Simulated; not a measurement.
**Energy of Hf3Ge along an even scaling of the cell**

System: Hf3Ge (4 atoms in the cell).
Method: Kohn-Sham DFT of a periodic cell, PBEsol, built-in PAW, no spin polarisation.

The 7 runs differ only in the geometry, by an even scaling of the cell at fixed fractional positions. The structure derives from a Materials Project entry.

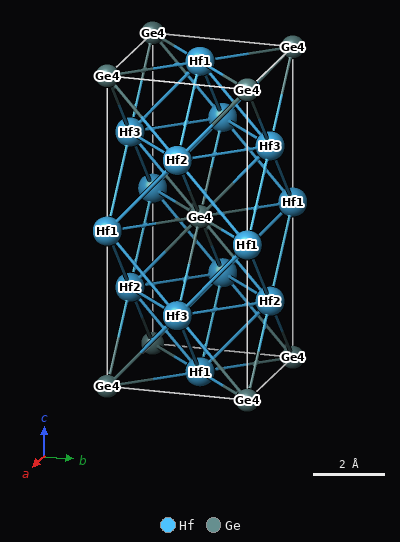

Figure 1. The structure of run 4 (ball-and-stick view of the cell 2 times as large as that of the calculation, set on its symmetry axes, seen at an oblique angle; atoms are numbered from 1 in the order of the input).

### Input of run 4
```yaml
crystal:
  lattice:
    - [-2.093974, 2.093974, 4.63807]
    - [2.093974, -2.093974, 4.63807]
    - [2.093974, 2.093974, -4.63807]
  atoms:
    - { symbol: Hf, position: [0.5, 0.5, 0.0] }
    - { symbol: Hf, position: [0.25, 0.75, 0.5] }
    - { symbol: Hf, position: [0.75, 0.25, 0.5] }
    - { symbol: Ge, position: [0.0, 0.0, 0.0] }
hamiltonian:
  xc: pbesol
  pseudopotentials: { kind: paw }
kpoints:
  mp_grid: { grid: [9, 9, 9] }
scf:
  occupations: { method: fermi_dirac, width: 0.05 }
output:
  forces: true
  stress: true
  eigenvalues: true
```

Command:
```bash
dft run input.yaml --threads 2 --pin off --max-ram 5632MiB --backend cpu --events-out ev --progress --plain --runs-dir out
```

Run 5 differs from it as follows:
```diff
-    - [-2.093974, 2.093974, 4.63807]
-    - [2.093974, -2.093974, 4.63807]
-    - [2.093974, 2.093974, -4.63807]
+    - [-2.1078417816, 2.1078417816, 4.6687865905]
+    - [2.1078417816, -2.1078417816, 4.6687865905]
+    - [2.1078417816, 2.1078417816, -4.6687865905]
```

### Results, with one run withheld

```csv
run,volume per atom (Å³),"free energy per atom, from the lowest run given (meV)",pressure (GPa)
1,19.116,3.20,2.62
2,19.523,0.00,−0.05
3,19.930,3.24,−2.46
4,20.337,12.31,−4.64
5,20.743,?,?
6,21.150,45.74,−8.40
7,21.557,69.16,−10.02
```

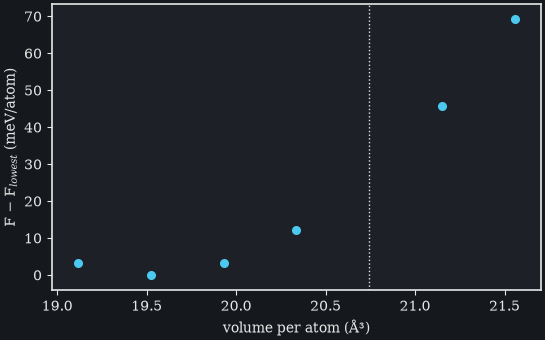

Figure 2. Free energy per atom of the runs given; the dotted line marks run 5.

Fit the runs given and predict run 5.

A cubic polynomial in V^(−2/3) (the Birch–Murnaghan form), fitted to the 6 runs given, misses them by at most 0.01 meV per atom. With x = V^(−2/3) − 0.13465 Å⁻², it reads F = 9.6298 − 5826.4 x + 8.8243e+05 x² − 4.9578e+05 x³ (meV per atom). At run 5 it gives 26.62 meV per atom, and the run itself gives 26.64. The slope of the fit gives a pressure −dF/dV of −6.61 GPa there, and the run prints −6.62 GPa. The fit has its minimum at 19.515 Å³ per atom, where V d²F/dV² gives 122 GPa. Cell shape and fractional positions are held, so this is the stiffness under even scaling; the relaxed bulk modulus wasn't computed.

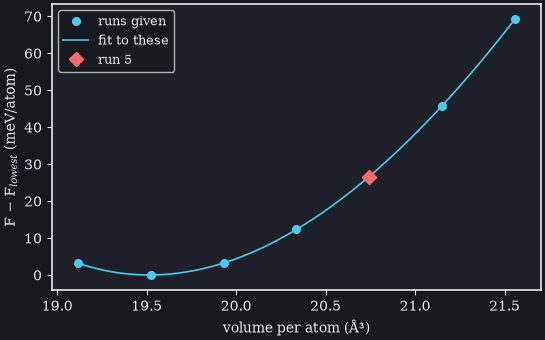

Figure 3. The fit and the withheld run.

### Output, shortened to warnings, some set-up lines, iterations and results (run 5)
```
Basis set: ecut = 420 eV, 1587 PW (Γ), exchange–correlation on 80×80×80 points (8 copies of the dense FFT grid, shifted against one another)
Symmetry: 16 space group operations
k-points: 75 of 729
Initial density: superposition of atomic densities (neutral atoms: chi_scale 0, normalization atom), corrected by the library's trained network
[...]
SCF iter   1: F=—  HF=-51048.669145 eV  |F-HF|=—  |Δ(HF+E_count)|=         —  Δρ=4.57e-3  dr2=1.27e-2  ethr=1.77e-3  ⟨swp⟩=5.1  Hψ=12408  notcnv=0  defer=54
SCF iter   2: F=—  HF=-51048.668280 eV  |F-HF|=—  |Δ(HF+E_count)|=   8.65e-4  Δρ=2.66e-3  dr2=3.64e-3  ethr=1.38e-5  ⟨swp⟩=2.0  Hψ=7418  notcnv=0  defer=103
SCF iter   3: F=—  HF=-51048.668238 eV  |F-HF|=—  |Δ(HF+E_count)|=   4.22e-5  Δρ=8.73e-4  dr2=4.95e-4  ethr=3.96e-6  ⟨swp⟩=2.0  Hψ=5391  notcnv=0  defer=103
SCF iter   4: F=—  HF=-51048.668076 eV  |F-HF|=—  |Δ(HF+E_count)|=   1.62e-4  Δρ=2.76e-4  dr2=7.00e-5  ethr=5.39e-7  ⟨swp⟩=2.0  Hψ=7515  notcnv=0  defer=103
SCF iter   5: F=—  HF=-51048.668069 eV  |F-HF|=—  |Δ(HF+E_count)|=   7.13e-6  Δρ=1.14e-4  dr2=8.83e-6  ethr=7.61e-8  ⟨swp⟩=2.0  Hψ=7519  notcnv=0  defer=103
SCF iter   6: F=—  HF=-51048.668063 eV  |F-HF|=—  |Δ(HF+E_count)|=   5.58e-6  Δρ=4.53e-5  dr2=1.45e-6  ethr=9.60e-9  ⟨swp⟩=2.0  Hψ=7471  notcnv=0  defer=103
SCF iter   7: F=—  HF=-51048.668063 eV  |F-HF|=—  |Δ(HF+E_count)|=   2.80e-7  Δρ=1.68e-5  dr2=2.54e-7  ethr=1.58e-9  ⟨swp⟩=2.0  Hψ=7518  notcnv=0  defer=103
SCF iter   8: F=-51048.668063 eV  HF=-51048.668063 eV  |F-HF|=4.94e-8  |Δ(HF+E_count)|=   1.61e-7  Δρ=7.37e-6  dr2=4.69e-8  ethr=1.09e-10  ⟨swp⟩=9.5  Hψ=18307  notcnv=0
SCF 1 converged in 8 iterations: F = -51048.668063 eV  dr2 = 4.69e-8
SCF converged after 8 iterations
Free energy (F): -51048.668063 eV
Harris-Foulkes:  -51048.668063 eV  (|F-HF|=4.94e-8)
Internal energy: -51048.648113 eV  (E = F + TS)
E sigma→0 (E₀):  -51048.658088 eV
Entropy (-TS):   -0.019951 eV (-4.988 meV/atom)
Fermi energy:    18.555294 eV
--- Per-component energies (eV) ---
  E_band       = -5.381952
  E_kinetic    = 1384.540659
  E_local      = -17542.532398  (includes V_loc(G=0)·N_el)
  E_nonlocal   = -3296.043040
  E_hartree    = 8183.981487
  E_xc         = -968.082690
  E_vxc        = -862.649877  (∫ρ·V_xc dr)
  E_paw        = -22401.528757  (= ΣΔE_a)
  E_vpaw       = 3943.337135  (= ΣTr[D̂ρ^β])
  E_aug_tail   = 0.000261  (compensation charges beyond the density's cutoff)
  E_ewald      = -16413.654846
  E_core_change = 4.671211  (= ΣΔE_core)
  E_smearing   = -0.019951  (= −TS)
  E_closure    = 0.000000  (closes the sum)
  Σ components = -51048.668063   (vs F -51048.668063, Δ=0.00e0)
--- Forces (eV/Å), atoms counted from 1 ---
  atom   1  Hf     0.00000000     0.00000000     0.00000000
  atom   2  Hf    -0.00000000    -0.00000000     0.00000000
  atom   3  Hf     0.00000000     0.00000000     0.00000000
  atom   4  Ge     0.00000000     0.00000000     0.00000000
  max |Σ_I F_I| component: 5.20e-18 eV/Å
--- Stress (GPa, compression-positive) ---
       -6.745568       0.000000       0.000000
        0.000000      -6.745568       0.000000
        0.000000       0.000000      -6.356389
  P = ⅓ Tr σ = -6.6158 GPa (-66.158 kbar)
```

Notes: Spin–orbit coupling is left out, which matters for Hf.
